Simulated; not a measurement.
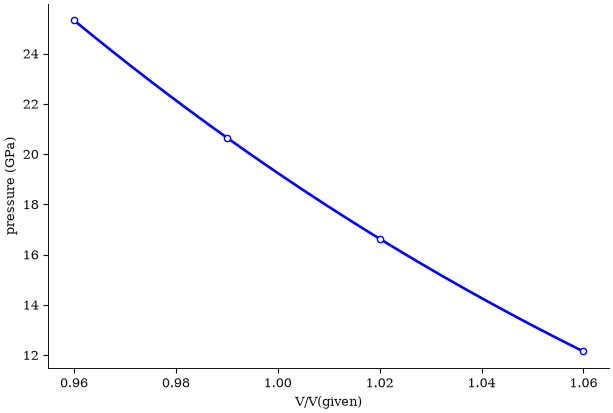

The plot gives the computed pressure against V/V(given).

Calculation: periodic Kohn-Sham DFT of a crystal at fixed atoms, scaled to the stated factor times the given cell; pressure positive in compression, energy less spherical unpolarised free atoms. Level: PBE.

Q: For which of these solids was it computed?
A. LiF, Fm-3m (No. 225), 8.2 Å³/atom
B. CuI, Cmcm (No. 63), 29.8 Å³/atom
C. Sb, I4/mmm (No. 139), 22.5 Å³/atom

A: C, Sb: pressure from 12.1 GPa to 25.3 GPa. The others give: LiF, pressure from −1.895 GPa to 7.294 GPa; CuI, pressure from −0.146 GPa to 4.357 GPa.

For CuI, limits of the calculation: field gradient without spin-orbit coupling on heavy atoms; no spin-orbit coupling on heavy atoms; the atomic fractions, and in a volume scan the shape, are frozen while scaling, which makes layered, chain and framework solids too stiff.

For Sb, limits of the calculation: field gradient without spin-orbit coupling on heavy atoms; no gap: field gradients move with the k mesh; no spin-orbit coupling on heavy atoms; the volumes run don't bracket the minimum of the energy, so any equilibrium value is extrapolated; the atomic fractions, and in a volume scan the shape, are frozen while scaling, which makes layered, chain and framework solids too stiff.

Timing: 19 timed runs behind this took 2.8 to 17 s of wall time each (median 4 s), on one thread of Intel Xeon 6975P-C (Granite Rapids) or Intel Xeon Platinum 8488C (Sapphire Rapids). Launch command of the longest: `dft run input.yaml --threads 1 --pin off --max-ram 4096MiB --backend cpu --events-out ev --progress --plain --runs-dir out`. The hosts were shared with other jobs. The program was a development build.
